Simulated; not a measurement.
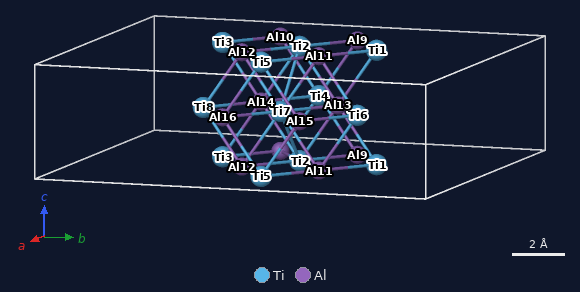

Starting structure of a wire of composition TiAl. The picture is a ball-and-stick view of the cell of the calculation, with the vacuum cut short, seen slightly off an axis.

Case: wire along [1 1 0], 16 atoms a period.

These are results of an electronic-structure code, DFT PBE, scalar-relativistic, plane waves, PAW, not measurements.

Input
```yaml
crystal:
  lattice:
    - [15.8, 0.0, 0.0]
    - [0.0, 15.7, 0.0]
    - [0.0, 0.0, 4.5061138817]
  atoms:
    - { symbol: Ti, position: [0.4287007297, 0.7029492791, 0.0] }
    - { symbol: Ti, position: [0.4287007297, 0.5, 0.0] }
    - { symbol: Ti, position: [0.4287007297, 0.2970507209, 0.0] }
    - { symbol: Ti, position: [0.2861021892, 0.5, 0.5] }
    - { symbol: Ti, position: [0.7138978108, 0.5, 0.0] }
    - { symbol: Ti, position: [0.5712992703, 0.7029492791, 0.5] }
    - { symbol: Ti, position: [0.5712992703, 0.5, 0.5] }
    - { symbol: Ti, position: [0.5712992703, 0.2970507209, 0.5] }
    - { symbol: Al, position: [0.2861021892, 0.6014746396, 0.0] }
    - { symbol: Al, position: [0.2861021892, 0.3985253604, 0.0] }
    - { symbol: Al, position: [0.5712992703, 0.6014746396, 0.0] }
    - { symbol: Al, position: [0.5712992703, 0.3985253604, 0.0] }
    - { symbol: Al, position: [0.4287007297, 0.6014746396, 0.5] }
    - { symbol: Al, position: [0.4287007297, 0.3985253604, 0.5] }
    - { symbol: Al, position: [0.7138978108, 0.6014746396, 0.5] }
    - { symbol: Al, position: [0.7138978108, 0.3985253604, 0.5] }
basis:
  ecutwfc: 420
kpoints:
  mp_grid: { grid: [1, 1, 12] }
hamiltonian:
  xc: pbe
scf:
  occupations: { method: gaussian, width: 0.05 }
output:
  forces: true
  stress: true
  eigenvalues: true
  populations: true
  write_density: true
  write_potential: true
  elf: true
  volumetric_format: npy
relax:
  adjacent_minimum: "off"
  f_tol: 0.02
  max_steps: 45
  cell: { fix: [a, b, alpha, beta, gamma], stress_tol: 0.03 }
```

Launched with:
```bash
dft run input.yaml --threads 4 --pin off --max-ram 11264MiB --backend cpu --events-out ev --progress --plain --runs-dir out
```

**What does the optimiser find from here?**

Over 15 accepted moves (18 points after the start) the energy falls by 5.378 eV per cell of the calculation. Largest force component: 0.93 eV/Å at the start, 0.0019 eV/Å at the end. The line search rejected the trial steps at points 7, 13 of the run, counted from 0. At 1 point the geometry stayed and the basis and grid were re-selected for the new cell (energy shift of 9.1 meV per cell of the calculation at most each time). The largest moves relative to the centre of the atoms, 1.40 Å, are those of Ti1, Ti3, Ti6 and Ti8. Largest moves by element: Ti 1.40 Å, Al 0.84 Å. Along the periodic axis the drawn cell goes c 4.506 → 2.905 Å (−35.5 %). Near-neighbour distances that change, for instance: Ti1–Ti1 4.506 → 2.905 Å, Al10–Al10 4.506 → 2.905 Å, Ti1–Ti2 3.186 → 4.586 Å, Ti1–Ti6 3.186 → 2.618 Å. New near contacts form, among them: Ti1–Ti6 (3.19 → 2.62 Å), Ti3–Ti8 (3.19 → 2.62 Å). Bond angles that change, for instance: Al15–Ti5–Al15 109.5° → 61.6°, Ti5–Al15–Ti5 109.5° → 61.6°, Al15–Ti5–Al16 70.5° → 118.1°.

After the run, drawn alike:

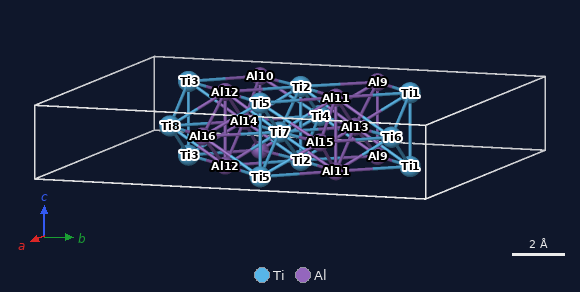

Time and hardware: the PBE cell relaxation behind this (16 atoms in its input) took 3.2 min of wall time on 4 threads of Intel Xeon 6975P-C (Granite Rapids), with a peak memory of 2.7 GiB. The host was shared, so the time is rough. The program was a development build.
